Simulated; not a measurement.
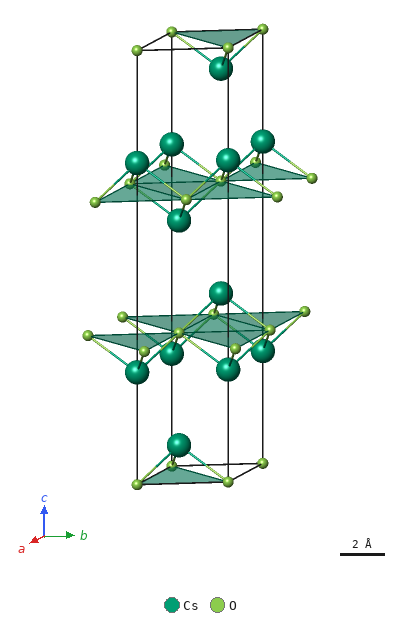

*The input geometry (polyhedral view of the cell 3 times as large as that of the calculation, set on its symmetry axes, seen slightly off an axis; polyhedra are completed across the faces of the cell). An atom can appear more than once, as a periodic image.*

## GW calculation of Cs2O

Cs2O (R-3m, 3 atoms in the cell), computed with DFT, PBE, plane waves, PAW, no spin polarisation.

The structure derives from an entry of the Crystallography Open Database. Some settings of this run were made unusual or wrong on purpose. The geometry comes from this level: r2SCAN.

Input file
```yaml
crystal:
  lattice:
    - [2.0938251249, 1.2088704995, 6.75678232]
    - [-2.0938251249, 1.2088704995, 6.75678232]
    - [0.0, -2.417740999, 6.75678232]
  atoms:
    - { symbol: Cs, position: [0.2588436384, 0.2588436384, 0.2588436384] }
    - { symbol: Cs, position: [0.7411563616, 0.7411563616, 0.7411563616] }
    - { symbol: O, position: [0.0, 0.0, 0.0] }
kpoints:
  mp_grid: { grid: [4, 4, 4] }
hamiltonian:
  xc: pbe
scf:
  occupations: { method: fixed }
gw:
  n_empty_bands: 30
  ecut_chi: 10
  qp_bands: [v1, c1]
  qp_kpoints: band_edges
  screening: { model: contour_deformation }
```

Run as:
```bash
dft run input.yaml --threads 4 --pin off --max-ram 3686MiB --backend cpu --events-out ev --progress --plain --runs-dir out
```

Output
```
Engine: dft, aarch64-unknown-linux-gnu
Pseudopotentials: kind: paw
Pseudopotential: Cs, paw, valence charge 9, recommended cutoff 420 eV (normal), Cs.paw
Pseudopotential: O, paw, valence charge 6, recommended cutoff 420 eV (normal), O.paw
Functional definition: PBE
  parameter kappa = 0.804
  parameter beta = 0.06672455060314922
  exchange = pbe_x(kappa = kappa, mu = beta*pi^2/3)
  correlation = pbe_c(beta = beta)
Crystal: 3 atoms, lattice volume = 102.615 Å³
Basis set: ecut = 420 eV, 1967 PW (Γ)
Bands: 16, of which v1, the nominal top of the filled ones, is band 12 counted from 1 (11 counted from 0)
Symmetry: 12 space group operations
Space group: R-3m (ITA 166), of the structure as read, at distance tolerance 4.7e-5 Å
k-points: 13 of 64
Non-local potential: Cs, projectors of the file, l = 0: 3, l = 1: 2, l = 2: 2, l = 3: 2
Non-local potential: O, projectors of the file, l = 0: 2, l = 1: 2, l = 2: 1
PAW form: soft (Blöchl's): semilocal exchange-correlation on the pseudo side does not see the compensation charge
PAW one-centre angular grid: Cs, 194 points (default); XC on 64 Gauss nodes
PAW one-centre angular grid: O, 110 points (default); XC on 64 Gauss nodes
Initial density: superposition of atomic densities (neutral atoms: chi_scale 0, normalization atom), corrected by the library's trained network
Initial wavefunctions: pseudopotential atomic-orbital guess
Functional: x = pbe(κ = 0.804, μ = 0.2195149727645171), c = pbe(β = 0.06672455060314922)
SCF iter   1: F=—  HF=-11909.404657 eV  |F-HF|=—  |Δ(HF+E_count)|=         —  Δρ=3.96e-3  dr2=2.40e-2  ethr=1.77e-3  ⟨swp⟩=6.4  Hψ=1038  notcnv=0  defer=25
preconditioner: auto → Resta (q_TF=auto, 2.142 Å⁻¹)  ε∞=3.6  [insulator: Δε(μ)=0.844 eV  Ē_g=10.076 eV  n_scr=22 (ndim 8)  ℏωp=16.4 eV  f_vac=0.074  ε∞_Penn≈3.6]
SCF iter   2: F=—  HF=-11909.402618 eV  |F-HF|=—  |Δ(HF+E_count)|=   2.04e-3  Δρ=3.76e-3  dr2=1.16e-2  ethr=9.98e-5  ⟨swp⟩=2.0  Hψ=468  notcnv=0  defer=26
SCF iter   3: F=—  HF=-11909.400735 eV  |F-HF|=—  |Δ(HF+E_count)|=   1.88e-3  Δρ=8.08e-4  dr2=1.31e-3  ethr=4.85e-5  ⟨swp⟩=2.0  Hψ=320  notcnv=0  defer=25
SCF iter   4: F=—  HF=-11909.400728 eV  |F-HF|=—  |Δ(HF+E_count)|=   7.46e-6  Δρ=2.53e-4  dr2=1.15e-4  ethr=5.47e-6  ⟨swp⟩=2.1  Hψ=379  notcnv=0  defer=26
SCF iter   5: F=—  HF=-11909.400716 eV  |F-HF|=—  |Δ(HF+E_count)|=   1.18e-5  Δρ=1.16e-4  dr2=1.96e-5  ethr=4.80e-7  ⟨swp⟩=2.4  Hψ=312  notcnv=0  defer=9
SCF iter   6: F=—  HF=-11909.400726 eV  |F-HF|=—  |Δ(HF+E_count)|=   1.03e-5  Δρ=2.07e-5  dr2=1.60e-6  ethr=8.17e-8  ⟨swp⟩=2.0  Hψ=312  notcnv=0  defer=2
SCF iter   7: F=—  HF=-11909.400728 eV  |F-HF|=—  |Δ(HF+E_count)|=   1.12e-6  Δρ=8.35e-6  dr2=2.43e-7  ethr=6.67e-9  ⟨swp⟩=2.1  Hψ=322  notcnv=0  defer=4
SCF iter   8: F=-11909.400728 eV  HF=-11909.400728 eV  |F-HF|=2.26e-9  |Δ(HF+E_count)|=   8.54e-8  Δρ=1.22e-6  dr2=2.68e-9  ethr=4.17e-10  ⟨swp⟩=5.3  Hψ=958  notcnv=0
SCF 1 converged in 8 iterations: F = -11909.400728 eV  dr2 = 2.68e-9
  greatest PAW one-centre occupation: 0.928 electrons in one spin orbital (limit 2), on the Cs atom at site 1 (counted from 0), in its partial waves of l = 0
NSCF: frozen V_eff on 13 k-points
G₀W₀ screening: q 1/13
G₀W₀ screening: q 2/13 (q-point 5)
G₀W₀ screening: q 3/13 (q-point 2)
G₀W₀ screening: q 4/13
G₀W₀ screening: q 5/13 (q-point 6)
G₀W₀ screening: q 6/13 (q-point 9)
G₀W₀ screening: q 7/13 (q-point 10)
G₀W₀ screening: q 8/13 (q-point 11)
G₀W₀ screening: q 9/13 (q-point 12)
G₀W₀ screening: q 10/13 (q-point 3)
G₀W₀ screening: q 11/13 (q-point 7)
G₀W₀ screening: q 12/13 (q-point 8)
G₀W₀ screening: q 13/13
G₀W₀ self-energy: k 1/12
G₀W₀ self-energy: k 2/12
G₀W₀ self-energy: k 3/12
G₀W₀ self-energy: k 4/12
G₀W₀ self-energy: k 5/12
G₀W₀ self-energy: k 6/12
G₀W₀ self-energy: k 7/12
G₀W₀ self-energy: k 8/12
G₀W₀ self-energy: k 9/12
G₀W₀ self-energy: k 10/12
G₀W₀ self-energy: k 11/12
G₀W₀ self-energy: k 12/12
NSCF: frozen V_eff on 1 k-points
NSCF: frozen V_eff on 1 k-points
NSCF: frozen V_eff on 1 k-points
SCF converged after 8 iterations
Free energy (F): -11909.400728 eV
Harris-Foulkes:  -11909.400728 eV  (|F-HF|=2.26e-9)
Internal energy: -11909.400728 eV  (E = F + TS)
E sigma→0 (E₀):  -11909.400728 eV
Fermi energy:    6.002153 eV
--- Per-component energies (eV) ---
  E_band       = -71.738939
  E_kinetic    = 461.510431
  E_local      = -1034.540543  (includes V_loc(G=0)·N_el)
  E_nonlocal   = 108.715628
  E_hartree    = 409.659687
  E_xc         = -424.908259
  E_vxc        = -350.503472  (∫ρ·V_xc dr)
  E_paw        = -10290.820887  (= ΣΔE_a)
  E_vpaw       = -76.244420  (= ΣTr[D̂ρ^β])
  E_aug_tail   = 0.002367  (compensation charges beyond the density's cutoff)
  E_ewald      = -1139.019152
  E_smearing   = -0.000000  (= −TS)
  E_closure    = 0.000000  (closes the sum)
  Σ components = -11909.400728   (vs F -11909.400728, Δ=0.00e0)
--- Band table (eV; the first three rows and the last of 13) ---
  k-point 0: bands = ["-15.5851", "-15.2969", "-8.6587", "-2.8001", "-1.8408", "-1.8408", "-1.6745", "-1.6703", "-1.6703", "5.1374", "5.4585", "5.4585", "6.9695", "9.6576", "11.0759", "11.0759"]
  k-point 1: bands = ["-15.4729", "-15.2685", "-8.7287", "-2.7834", "-2.4126", "-2.0301", "-2.0267", "-1.7891", "-1.7702", "5.3632", "5.6371", "5.6873", "8.0318", "9.8089", "10.1267", "10.6208"]
  k-point 2: bands = ["-15.3182", "-15.2772", "-8.8142", "-2.9412", "-2.4279", "-2.3877", "-2.1876", "-2.1721", "-1.8785", "5.4907", "5.7732", "6.0022", "8.9290", "9.0813", "10.1104", "10.2029"]
  k-point 12: bands = ["-15.5338", "-15.3536", "-8.6475", "-2.2912", "-2.2796", "-1.7914", "-1.7914", "-1.7231", "-1.7231", "5.0770", "5.4702", "5.4702", "8.1204", "9.0227", "10.3453", "11.3827"]
--- G₀W₀: contour deformation, 6 samples at zero and on the imaginary axis and 1 off it, 64 q-points, 30 empty bands' worth ---
  eigenvalues of the whole cell's RPA ε∞ on this k-mesh (on a slab, of 1 + 4πα/V) = 4.2811, 5.3213, 5.3213; static W/v taken at q = 0 is 0.188755
  bands read: the sum over 42 bands ends inside a degenerate multiplet in 3 slots, whose members it reads at an even weight; the widest, k=0: bands 42 to 43 (counted from 1) at 1/2 each
  gw.qp_kpoints: band_edges: 12 of 13 stored k-points solved, in 1 pass; an edge of the gap read off the rows below is read off those points alone
    valence top: of the k-points left out ik 12 came nearest to being solved in a further pass, in band 12 (counted from 1, as in the quasiparticle table): it holds the edge there only if its correction is more favourable than any solved in that band by at least 0.521 eV; those differ by 0.046 eV
    conduction bottom: of the k-points left out ik 12 came nearest to being solved in a further pass, in band 13 (counted from 1, as in the quasiparticle table): it holds the edge there only if its correction is more favourable than any solved in that band by at least 1.151 eV; those differ by 0.165 eV
    ik  band        ε_KS         Σx   Σc(E_QP)       V_xc       Z   E_QP_lin       E_QP  E_QP is
     0    12      5.4585   -22.7499     4.2016   -17.7651  0.7032     4.6297     4.6753  root
     0    13      6.9695    -4.4221    -3.0003    -7.8322  0.8001     7.3840     7.3793  root
     1    12      5.6873   -22.6953     3.9977   -17.9143  0.7161     4.8640     4.9039  root
     1    13      8.0318    -5.7844    -2.8957    -9.1015  0.7834     8.4600     8.4532  root
     2    12      6.0022   -23.2859     3.8559   -18.6524  0.7298     5.1919     5.2246  root
     2    13      8.9290    -5.1562    -3.0740    -8.6559  0.7656     9.3633     9.3547  root
     3    12      5.6995   -22.8110     4.0276   -17.9954  0.7161     4.8713     4.9116  root
     3    13      8.2214    -6.9244    -2.7509   -10.0968  0.7758     8.6495     8.6428  root
     4    12      5.8244   -23.0807     4.0131   -18.2590  0.7207     4.9747     5.0158  root
     4    13      8.6986    -5.3662    -2.9989    -8.8254  0.7738     9.1680     9.1588  root
     5    12      5.8595   -23.3220     4.0297   -18.4797  0.7218     5.0063     5.0468  root
     5    13      8.6109    -4.3287    -3.1413    -7.9333  0.7789     9.0836     9.0742  root
     6    12      5.9128   -22.9690     3.9055   -18.2616  0.7250     5.0732     5.1109  root
     6    13      8.2858    -3.9735    -3.1093    -7.6576  0.7923     8.8726     8.8606  root
     7    12      5.4643   -22.8031     4.2127   -17.8042  0.7033     4.6324     4.6781  root
     7    13      7.4230    -5.1472    -2.9356    -8.5019  0.7921     7.8477     7.8421  root
     8    12      5.7432   -23.1020     4.0356   -18.2774  0.7179     4.9152     4.9543  root
     8    13      7.9441    -4.4004    -3.0916    -7.9408  0.7882     8.4004     8.3929  root
     9    12      5.9330   -22.8143     3.8294   -18.2004  0.7272     5.1136     5.1485  root
     9    13      8.5864    -4.4860    -3.0970    -8.1176  0.7824     9.1331     9.1209  root
    10    12      5.7323   -22.9654     4.0294   -18.1451  0.7174     4.9016     4.9414  root
    10    13      8.1810    -5.8398    -2.8901    -9.1581  0.7793     8.6161     8.6090  root
    11    12      5.8772   -23.2534     3.9359   -18.5512  0.7249     5.0771     5.1109  root
    11    13      8.7581    -6.1125    -2.8997    -9.4950  0.7715     9.2500     9.2409  root
```

Outcome

```json
{"quantity": "outcome", "value": "converged"}
{"quantity": "space group (tolerance 0.01 Å)", "value": "R-3m (166)"}
{"quantity": "electrons treated", "value": "24"}
{"quantity": "free energy", "value": "−11909.4007 eV"}
{"quantity": "Fermi energy", "value": "6.002 eV"}
{"quantity": "gap on the k-point mesh", "value": "0.97 eV"}
{"quantity": "quasiparticle gap on the mesh", "value": "2.15 eV"}
{"quantity": "hardware", "value": "4 threads of Arm Neoverse N1, 112 GiB of memory available, shared host"}
{"quantity": "wall time", "value": "15 s (CPU time 54 s)"}
{"quantity": "peak memory", "value": "0.37 GiB"}
```

What went wrong

Some settings of this run were drawn to be unusual or wrong. It converged; results that depend on the unusual settings are not reference values. The GW levels are not extrapolated in basis or mesh.
